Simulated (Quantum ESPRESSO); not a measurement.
# DyN (Fm-3m) in Quantum ESPRESSO: reference runs

Reference runs on DyN: the cell as given.

Everything below comes from runs of Quantum ESPRESSO 7.5. Logs are shortened: lines on timing, memory, paths and dates and some standing lists are left out, and cuts for length are marked.

## (1) The structure

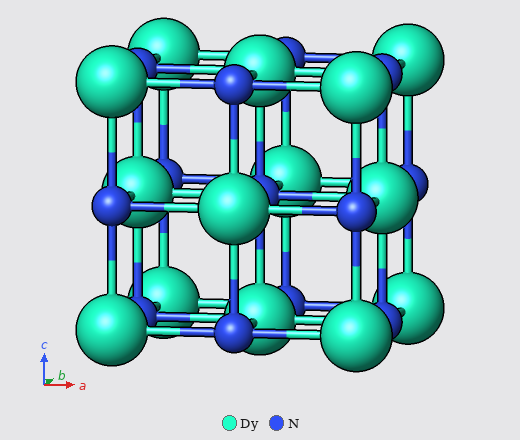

The structure, seen slightly off an axis (dysprosium teal, nitrogen blue).

## (2) Single point, PBE, collinear spin, ferromagnetic start

The input, pw.in:

```
&CONTROL
  calculation = 'scf'
  prefix = 'pwscf'
  outdir = './tmp'
  pseudo_dir = './pseudo'
  tprnfor = .true.
  tstress = .true.
  disk_io = 'low'
/
&SYSTEM
  ibrav = 0
  nat = 2
  ntyp = 2
  ecutwfc = 60
  ecutrho = 480
  nbnd = 22
  occupations = 'smearing'
  smearing = 'fd'
  degauss = 0.00367493
  nspin = 2
  starting_magnetization(1) = 0.25
  starting_magnetization(2) = 0
/
&ELECTRONS
  conv_thr = 4d-10
  electron_maxstep = 120
  mixing_beta = 0.3
/
ATOMIC_SPECIES
Dy   162.5000 Dy.paw.z_20.atompaw.wentzcovitch.v1.2.upf
N     14.0070 N.pbe-n-radius_5.UPF
CELL_PARAMETERS angstrom
   0.0000000000    2.4525000000    2.4525000000
   2.4525000000    0.0000000000    2.4525000000
   2.4525000000    2.4525000000    0.0000000000
ATOMIC_POSITIONS crystal
Dy     0.0000000000    0.0000000000    0.0000000000
N      0.5000000000    0.5000000000    0.5000000000
K_POINTS automatic
9 9 9 0 0 0
```

The input, pp_density.in:

```
&INPUTPP
  prefix = 'pwscf'
  outdir = './tmp'
  filplot = 'density.dat'
  plot_num = 0
/
&PLOT
  nfile = 1
  filepp(1) = 'density.dat'
  iflag = 3
  output_format = 6
  fileout = 'density.cube'
/
```

The input, pp_potential.in:

```
&INPUTPP
  prefix = 'pwscf'
  outdir = './tmp'
  filplot = 'potential.dat'
  plot_num = 11
/
&PLOT
  nfile = 1
  filepp(1) = 'potential.dat'
  iflag = 3
  output_format = 6
  fileout = 'potential.cube'
/
```

The input, pp_spin.in:

```
&INPUTPP
  prefix = 'pwscf'
  outdir = './tmp'
  filplot = 'spin.dat'
  plot_num = 6
/
&PLOT
  nfile = 1
  filepp(1) = 'spin.dat'
  iflag = 3
  output_format = 6
  fileout = 'spin.cube'
/
```

Potentials or basis: SSSP 1.3 efficiency PBE.

Launch:

```bash
$ OMP_NUM_THREADS=1 pw.x -in pw.in > pw.out
$ OMP_NUM_THREADS=1 pp.x -in pp_density.in > pp_density.out
$ OMP_NUM_THREADS=1 pp.x -in pp_potential.in > pp_potential.out
$ OMP_NUM_THREADS=1 pp.x -in pp_spin.in > pp_spin.out
```

pw.out:

```text
This program is part of the open-source Quantum ESPRESSO suite
     for quantum simulation of materials; please cite
         "P. Giannozzi et al., J. Phys.:Condens. Matter 21 395502 (2009);
         "P. Giannozzi et al., J. Phys.:Condens. Matter 29 465901 (2017);
         "P. Giannozzi et al., J. Chem. Phys. 152 154105 (2020);
     in publications or presentations arising from this work. More details at

     file Dy.paw.z_20.atompaw.wentzcovitch.v1.2.upf: wavefunction(s)  6S 0P 5D 0D 4F 0F renormalized
     Message from routine setup:
     using ibrav=0 with symmetry is DISCOURAGED, use correct ibrav instead

     G-vector sticks info
     --------------------
     sticks:   dense  smooth     PW     G-vecs:    dense   smooth      PW
     Sum        1417     703    211                35557    12387    2109

     Using Slab Decomposition

     bravais-lattice index     =            0
     lattice parameter (alat)  =       6.5542  a.u.
     unit-cell volume          =     199.0919 (a.u.)^3
     number of atoms/cell      =            2
     number of atomic types    =            2
     number of electrons       =        25.00
     number of Kohn-Sham states=           22
     kinetic-energy cutoff     =      60.0000  Ry
     charge density cutoff     =     480.0000  Ry
     scf convergence threshold =      4.0E-10
     mixing beta               =       0.3000
     number of iterations used =            8  plain     mixing
     Exchange-correlation= PBE
                           (   1   4   3   4   0   0   0)

     celldm(1)=   6.554248  celldm(2)=   0.000000  celldm(3)=   0.000000
     celldm(4)=   0.000000  celldm(5)=   0.000000  celldm(6)=   0.000000

     crystal axes: (cart. coord. in units of alat)
               a(1) = (   0.000000   0.707107   0.707107 )
               a(2) = (   0.707107   0.000000   0.707107 )
               a(3) = (   0.707107   0.707107   0.000000 )

     reciprocal axes: (cart. coord. in units 2 pi/alat)
               b(1) = ( -0.707107  0.707107  0.707107 )
               b(2) = (  0.707107 -0.707107  0.707107 )
               b(3) = (  0.707107  0.707107 -0.707107 )

     PseudoPot. # 1 for Dy read from file:
     Dy.paw.z_20.atompaw.wentzcovitch.v1.2.upf
     Pseudo is Projector augmented-wave + core cor, Zval = 20.0
     Generated using ATOMPAW code
     Shape of augmentation charge: BESSEL
     Using radial grid of 1112 points,  8 beta functions with:
                l(1) =   0
                l(2) =   0
                l(3) =   1
                l(4) =   1
                l(5) =   2
                l(6) =   2
                l(7) =   3
                l(8) =   3
     Q(r) pseudized with 0 coefficients

     PseudoPot. # 2 for N  read from file:
     N.pbe-n-radius_5.UPF
     Pseudo is Ultrasoft + core correction, Zval =  5.0
     Generated using "atomic" code by A. Dal Corso  v.5.1
     Using radial grid of 1085 points,  4 beta functions with:
                l(1) =   0
                l(2) =   0
                l(3) =   1
                l(4) =   1
     Q(r) pseudized with 0 coefficients

     atomic species   valence    mass     pseudopotential
     Dy               20.00   162.50000     Dy( 1.00)
     N                 5.00    14.00700     N ( 1.00)

     Starting magnetic structure
     atomic species   magnetization
     Dy              0.250
     N               0.000

     48 Sym. Ops., with inversion, found

   Cartesian axes

     site n.     atom                  positions (alat units)
         1        Dy     tau(   1) = (   0.0000000   0.0000000   0.0000000  )
         2        N      tau(   2) = (   0.7071068   0.7071068   0.7071068  )

     number of k points=    35  Fermi-Dirac smearing, width (Ry)=  0.0037
                       cart. coord. in units 2pi/alat
        k(    1) = (   0.0000000   0.0000000   0.0000000), wk =   0.0013717
        k(    2) = (   0.0785674   0.0785674  -0.0785674), wk =   0.0109739
        k(    3) = (   0.1571348   0.1571348  -0.1571348), wk =   0.0109739
        k(    4) = (   0.2357023   0.2357023  -0.2357023), wk =   0.0109739
        k(    5) = (   0.3142697   0.3142697  -0.3142697), wk =   0.0109739
        k(    6) = (   0.1571348   0.0000000  -0.0000000), wk =   0.0082305
[... 27 lines left out ...]
        k(   34) = (  -0.0000000  -0.4714045   0.6285394), wk =   0.0329218
        k(   35) = (  -0.0785674  -0.3928371   0.7071068), wk =   0.0329218

     Dense  grid:    35557 G-vectors     FFT dimensions: (  45,  45,  45)

     Smooth grid:    12387 G-vectors     FFT dimensions: (  36,  36,  36)

     Generating pointlists ...
     new r_m :   0.2917 (alat units)  1.9118 (a.u.) for type    1
     new r_m :   0.2917 (alat units)  1.9118 (a.u.) for type    2

     Initial potential from superposition of free atoms

     starting charge      24.9962, renormalised to      25.0000
     Starting wfcs are   36 randomized atomic wfcs

     Self-consistent Calculation

     iteration #  1     ecut=    60.00 Ry     beta= 0.30
     Davidson diagonalization with overlap
     ethr =  1.00E-02,  avg # of iterations =  6.1

     total energy              =    -797.44537786 Ry
     estimated scf accuracy    <       0.81258676 Ry

     total magnetization       =     5.08 Bohr mag/cell
     absolute magnetization    =     5.19 Bohr mag/cell

     iteration #  2     ecut=    60.00 Ry     beta= 0.30
     Davidson diagonalization with overlap
     ethr =  3.25E-03,  avg # of iterations =  1.6

     total energy              =    -797.19192621 Ry
     estimated scf accuracy    <       1.83791553 Ry

     total magnetization       =     3.78 Bohr mag/cell
     absolute magnetization    =     3.78 Bohr mag/cell

     iteration #  3     ecut=    60.00 Ry     beta= 0.30
     Davidson diagonalization with overlap
     ethr =  3.25E-03,  avg # of iterations =  1.2

     total energy              =    -797.64142632 Ry
     estimated scf accuracy    <       0.57451549 Ry

     total magnetization       =     5.43 Bohr mag/cell
     absolute magnetization    =     5.54 Bohr mag/cell
[... 165 lines left out ...]
     total energy              =    -797.69215577 Ry
     estimated scf accuracy    <          3.0E-09 Ry

     total magnetization       =     5.02 Bohr mag/cell
     absolute magnetization    =     5.03 Bohr mag/cell

     iteration # 21     ecut=    60.00 Ry     beta= 0.30
     Davidson diagonalization with overlap
     ethr =  1.22E-11,  avg # of iterations =  3.5

     total energy              =    -797.69215576 Ry
     estimated scf accuracy    <          3.8E-09 Ry

     total magnetization       =     5.02 Bohr mag/cell
     absolute magnetization    =     5.03 Bohr mag/cell

     iteration # 22     ecut=    60.00 Ry     beta= 0.30
     Davidson diagonalization with overlap
     ethr =  1.22E-11,  avg # of iterations =  2.5

     Magnetic moment per site  (integrated on atomic sphere of radius R)
     atom   1 (R=0.292)  charge= 16.5262  magn=  4.8820
     atom   2 (R=0.292)  charge=  5.2579  magn=  0.0654

     End of self-consistent calculation

 ------ SPIN UP ------------

          k = 0.0000 0.0000 0.0000 (  1471 PWs)   bands (ev):

   -31.2585  -6.5140  -6.5140  -6.5140   1.8550  11.6881  11.6881  11.6881
    11.8144  11.8144  11.8144  12.5431  15.3855  15.3855  15.3855  18.1740
    18.1740  18.1740  18.7281  20.2540  20.2540  26.6798

          k = 0.0786 0.0786-0.0786 (  1534 PWs)   bands (ev):

   -31.2494  -6.6586  -6.5243  -6.5243   2.0725  11.6472  11.7029  11.7029
    11.7980  11.7980  11.8150  12.5520  14.5943  14.9103  14.9103  18.3152
    18.5098  18.5098  19.5018  20.9189  20.9189  27.4560

          k = 0.1571 0.1571-0.1571 (  1540 PWs)   bands (ev):

   -31.2263  -7.0001  -6.5501  -6.5501   2.6103  11.5071  11.7423  11.7423
    11.7715  11.7715  11.8165  12.5694  13.3111  14.0163  14.0163  18.6970
    19.3722  19.3722  20.9562  22.4129  22.4129  29.2344

          k = 0.2357 0.2357-0.2357 (  1540 PWs)   bands (ev):

   -31.2000  -7.3540  -6.5791  -6.5791   3.2145  11.1660  11.7176  11.7176
    11.8181  11.8617  11.8617  12.3461  12.6756  13.2109  13.2109  19.4749
    20.5308  20.5308  22.1386  24.0801  24.0801  29.5902

          k = 0.3143 0.3143-0.3143 (  1544 PWs)   bands (ev):

   -31.1826  -7.5691  -6.5979  -6.5979   3.6161  10.7488  11.6967  11.6967
    11.8192  12.0150  12.0150  12.0754  12.6753  12.6766  12.6766  20.4868
    21.4945  21.4945  22.3037  25.4118  25.4118  28.8907

          k = 0.1571 0.0000-0.0000 (  1531 PWs)   bands (ev):
[... 157 lines left out ...]
   -31.1699  -7.2895  -6.9573  -6.6819   3.1109  11.4011  11.6914  11.7036
    11.9358  11.9374  12.0498  12.2330  12.6731  13.1281  13.5813  18.9493
    20.4953  21.8742  22.2911  25.1002  26.5897  27.8133

          k =-0.0786-0.5500 0.7071 (  1575 PWs)   bands (ev):

   -31.1577  -7.2927  -6.8913  -6.8490   2.5797  11.5642  11.6360  11.7000
    11.9607  11.9859  12.0206  12.7100  13.2653  14.0150  14.0196  16.5898
    21.9372  22.3840  23.3417  23.3479  26.0508  26.9799

          k =-0.0000-0.4714 0.6285 (  1573 PWs)   bands (ev):

   -31.1556  -7.2142  -7.0462  -6.8275   2.7548  11.5071  11.6499  11.6968
    11.9827  12.0061  12.0340  12.7159  13.1395  13.4421  13.7622  17.6243
    20.9233  22.6873  23.2107  23.9950  26.4988  27.8077

          k =-0.0786-0.3928 0.7071 (  1572 PWs)   bands (ev):

   -31.1566  -7.1851  -7.0447  -6.8603   2.8652  11.4570  11.6771  11.6885
    11.9807  12.0063  12.0676  12.7123  12.8693  13.4261  13.5415  18.6332
    19.8197  22.5948  23.2861  24.2666  26.9963  28.3906

 ------ SPIN DOWN ----------

          k = 0.0000 0.0000 0.0000 (  1471 PWs)   bands (ev):

   -29.1207  -4.9566  -4.9566  -4.9566   2.0183  14.0641  14.0641  14.0641
    14.9730  16.4449  16.4449  16.4449  16.7671  16.7671  16.7671  18.6407
    18.6407  18.6407  18.9789  20.9246  20.9246  26.8160

          k = 0.0786 0.0786-0.0786 (  1534 PWs)   bands (ev):

   -29.1099  -5.1380  -4.9681  -4.9681   2.2635  13.6534  13.9219  13.9219
    14.9782  16.3279  16.3958  16.3958  16.4459  16.4548  16.4548  18.7944
    19.0114  19.0114  19.7594  21.5907  21.5907  27.6200

          k = 0.1571 0.1571-0.1571 (  1540 PWs)   bands (ev):

   -29.0822  -5.5554  -4.9967  -4.9967   2.8534  12.6515  13.5382  13.5382
    15.0115  15.8930  16.0028  16.0028  16.3210  16.3210  16.4484  19.1896
    19.9241  19.9241  21.2007  23.0918  23.0918  29.5092

          k = 0.2357 0.2357-0.2357 (  1540 PWs)   bands (ev):

   -29.0505  -5.9758  -5.0289  -5.0289   3.4960  11.6156  13.0984  13.0984
    15.0785  15.6967  15.7527  15.7527  16.2598  16.2598  16.4513  19.9295
    21.1123  21.1123  22.4063  24.7875  24.7875  30.1301

          k = 0.3143 0.3143-0.3143 (  1544 PWs)   bands (ev):

   -29.0296  -6.2269  -5.0496  -5.0496   3.9150  10.9780  12.8229  12.8229
    15.1349  15.6246  15.6542  15.6542  16.2304  16.2304  16.4531  20.8537
    22.0867  22.0867  22.6632  26.1790  26.1790  29.4709

          k = 0.1571 0.0000-0.0000 (  1531 PWs)   bands (ev):
[... 157 lines left out ...]
   -29.0144  -5.8908  -5.4744  -5.1504   3.3470  12.0273  13.1396  13.6408
    15.1846  15.6101  15.6341  15.6797  16.2379  16.2485  16.4617  19.4283
    20.9338  22.4967  22.9577  25.8477  27.2018  28.2987

          k =-0.0786-0.5500 0.7071 (  1575 PWs)   bands (ev):

   -28.9998  -5.8694  -5.3954  -5.3529   2.7379  13.4365  13.7477  13.9093
    15.2229  15.5673  15.5797  15.7729  16.1227  16.2405  16.5864  17.3455
    22.4660  23.0595  24.0680  24.0876  26.6229  27.4543

          k =-0.0000-0.4714 0.6285 (  1573 PWs)   bands (ev):

   -28.9973  -5.7742  -5.5899  -5.3256   2.9358  12.9648  13.7074  13.7198
    15.2468  15.5571  15.5759  15.7080  16.1888  16.2332  16.5255  18.1892
    21.4013  23.3846  23.9261  24.7814  27.0006  28.3344

          k =-0.0786-0.3928 0.7071 (  1572 PWs)   bands (ev):

   -28.9985  -5.7494  -5.5761  -5.3721   3.0626  12.6735  13.5915  13.6901
    15.2406  15.5731  15.5733  15.6791  16.2179  16.2302  16.4998  19.1267
    20.2875  23.2979  24.0074  25.0466  27.4925  28.9187

     the Fermi energy is    15.6266 ev

!    total energy              =    -797.69215576 Ry
     estimated scf accuracy    <          2.4E-10 Ry
     smearing contrib. (-TS)   =      -0.00491496 Ry
     internal energy E=F+TS    =    -797.68724080 Ry

     The total energy is F=E-TS. E is the sum of the following terms:
     one-electron contribution =    -132.69176745 Ry
     hartree contribution      =      82.10428634 Ry
     xc contribution           =     -33.55598789 Ry
     ewald contribution        =    -233.73481850 Ry
     one-center paw contrib.   =    -479.80895329 Ry

     total magnetization       =     5.02 Bohr mag/cell
     absolute magnetization    =     5.03 Bohr mag/cell

     convergence has been achieved in  22 iterations

     Forces acting on atoms (cartesian axes, Ry/au):

     atom    1 type  1   force =     0.00000000    0.00000000    0.00000000
     atom    2 type  2   force =     0.00000000    0.00000000    0.00000000

     Total force =     0.000000     Total SCF correction =     0.000000

     Computing stress (Cartesian axis) and pressure

          total   stress  (Ry/bohr**3)                   (kbar)     P=      -13.97
  -0.00009497   0.00000000   0.00000000          -13.97        0.00        0.00
   0.00000000  -0.00009497   0.00000000            0.00      -13.97        0.00
   0.00000000   0.00000000  -0.00009497            0.00        0.00      -13.97

=------------------------------------------------------------------------------=
   JOB DONE.
=------------------------------------------------------------------------------=
```

It took 2.8 min on 1 thread of Arm Neoverse V1, shared host; peak memory 0.42 GiB.

What came out:

| Property | Result |
| --- | --- |
| Free energy | -10853.1547 eV |
| Pressure | -1.4 GPa |
| Band gap on the k mesh | none (metal or under the smearing width) |
| Net moment | 5.02 μB per cell |
| Absolute moment | 5.03 μB per cell |
| Site moments | Dy +4.88; N +0.07 μB |
| Valence electrons inside the program's atomic spheres | Dy 16.53; N 5.26 |

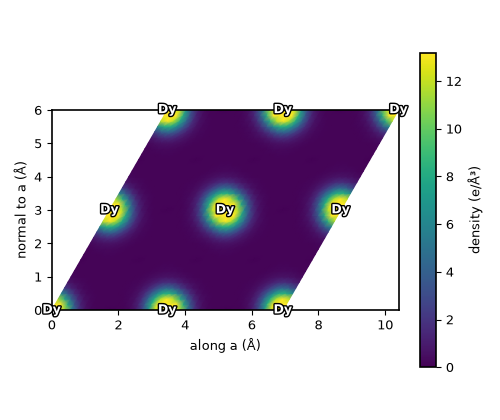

Electron density as the program wrote it (valence pseudo-density) in the ac plane at y = 0.000 (fractional), which holds Dy.

Caveat: the magnetic or orbital state may not be the lowest; spin-orbit coupling is left out, which moves the levels of the heavy elements; without U or exact exchange the open f shell lies at the Fermi level, which spoils levels, moments and volumes. The state reached can hang on the start; a lower one may exist.
